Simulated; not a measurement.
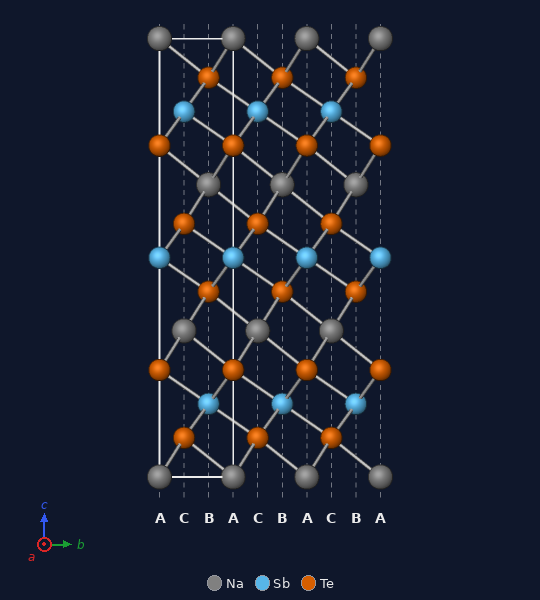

Projection along an edge of the hexagonal mesh, stacking direction c upwards. The dashed lines mark the three columns A (0, 0), B (1/3, 2/3) and C (2/3, 1/3). The sequence starts with the first layer at or above the cell's origin.

NaSbTe₂. Coordinates: the input geometry of an electronic-structure calculation (not necessarily at equilibrium).

Read off the stacking sequence over one period.

Answer. Na(A) – Te(C) – Sb(B) – Te(A) – Na(C) – Te(B) – Sb(A) – Te(C) – Na(B) – Te(A) – Sb(C) – Te(B) (twelve layers in 22.69 Å).

How are the Te layers alone stacked?

Answer. Te layers alone: CABCAB, the cubic close-packed type.

Which positions between or in the Te layers do the other atoms fill?

Answer. Sb: three octahedral sites; Na: three octahedral sites, counted in one hexagonal cell.

What short polytype symbol fits?

Answer. Polytype symbol O3, Delmas's symbol (site of Na and number of slabs in the repeat).

Heights of the layers:

```json
{"layer": "1", "atoms (column)": "Na(A)", "height (Å)": "0.00", "to next (Å)": "2.03"}
{"layer": "2", "atoms (column)": "Te(C)", "height (Å)": "2.03", "to next (Å)": "1.76"}
{"layer": "3", "atoms (column)": "Sb(B)", "height (Å)": "3.78", "to next (Å)": "1.76"}
{"layer": "4", "atoms (column)": "Te(A)", "height (Å)": "5.54", "to next (Å)": "2.03"}
{"layer": "5", "atoms (column)": "Na(C)", "height (Å)": "7.56", "to next (Å)": "2.03"}
{"layer": "6", "atoms (column)": "Te(B)", "height (Å)": "9.59", "to next (Å)": "1.76"}
{"layer": "7", "atoms (column)": "Sb(A)", "height (Å)": "11.34", "to next (Å)": "1.76"}
{"layer": "8", "atoms (column)": "Te(C)", "height (Å)": "13.10", "to next (Å)": "2.03"}
{"layer": "9", "atoms (column)": "Na(B)", "height (Å)": "15.12", "to next (Å)": "2.03"}
{"layer": "10", "atoms (column)": "Te(A)", "height (Å)": "17.15", "to next (Å)": "1.76"}
{"layer": "11", "atoms (column)": "Sb(C)", "height (Å)": "18.91", "to next (Å)": "1.76"}
{"layer": "12", "atoms (column)": "Te(B)", "height (Å)": "20.66", "to next (Å)": "2.03"}
```

Cost: the PBEsol single point behind this (16 atoms in its input) needed 9.7 s of wall time on 4 threads (processor not recorded). Command: `dft run input.yaml --threads 4 --pin off --max-ram 5120MiB --backend cpu --events-out ev --progress --plain --runs-dir out`. The program was a development build.
